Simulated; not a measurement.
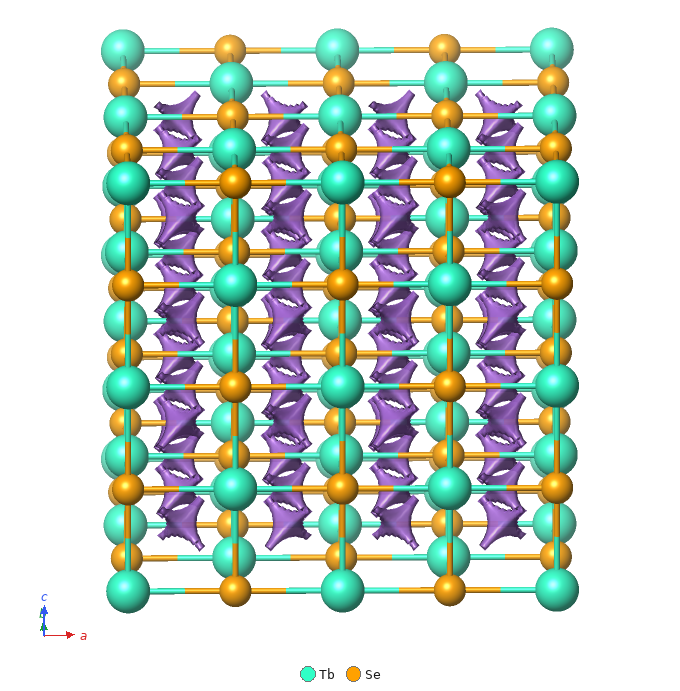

The purple surface encloses the points that the centre of a probe sphere of radius 0.25 Å can occupy in TbSe (Fm-3m), computed on a grid of about 0.16 Å (2×2×2 cells shown, view from a free direction; pale faces close the region where the box cuts it).

Atoms are hard spheres with covalent radii (Cordero): Tb 1.94 Å, Se 1.20 Å.

Source of the atomic positions: coordinates from a relaxation with DFT, LDA, PAW with the program's default frozen-core files, scalar-relativistic.

```cif
data_structure
_symmetry_space_group_name_H-M 'Fm-3m'
_symmetry_Int_Tables_number 225
_cell_length_a 5.6580
_cell_length_b 5.6580
_cell_length_c 5.6580
_cell_angle_alpha 90.000
_cell_angle_beta 90.000
_cell_angle_gamma 90.000
_cell_volume 181.13
loop_
_atom_site_label
_atom_site_type_symbol
_atom_site_symmetry_multiplicity
_atom_site_Wyckoff_symbol
_atom_site_fract_x
_atom_site_fract_y
_atom_site_fract_z
_atom_site_occupancy
Tb1 Tb 4 a 0.00000 0.00000 0.00000 1
Se1 Se 4 b 0.50000 0.00000 0.00000 1
```

> Describe the connectivity of the accessible space.

They are isolated pockets that do not connect across cells.

> What share of the cell can the probe's centre reach?

About 2 % of the volume (3.7 Å³ of 181.1 Å³).

> Give the largest included and the largest free sphere.

The largest sphere that fits anywhere has a diameter of 1.02 Å; the largest that can travel through the crystal, about 0.3 Å.

> How does the connectivity change as the probe shrinks?

Below a radius of about 0.16 Å the space forms a three-dimensional network. These are grid estimates, good to about 0.05 Å.

The run behind this (2 atoms in its input) needed 19 s (wall time) on one thread (processor not recorded). Launch command: `dft run input.yaml --threads 1 --pin off --max-ram 3072MiB --backend cpu --events-out ev --progress --plain --runs-dir out`. The program was a development build.
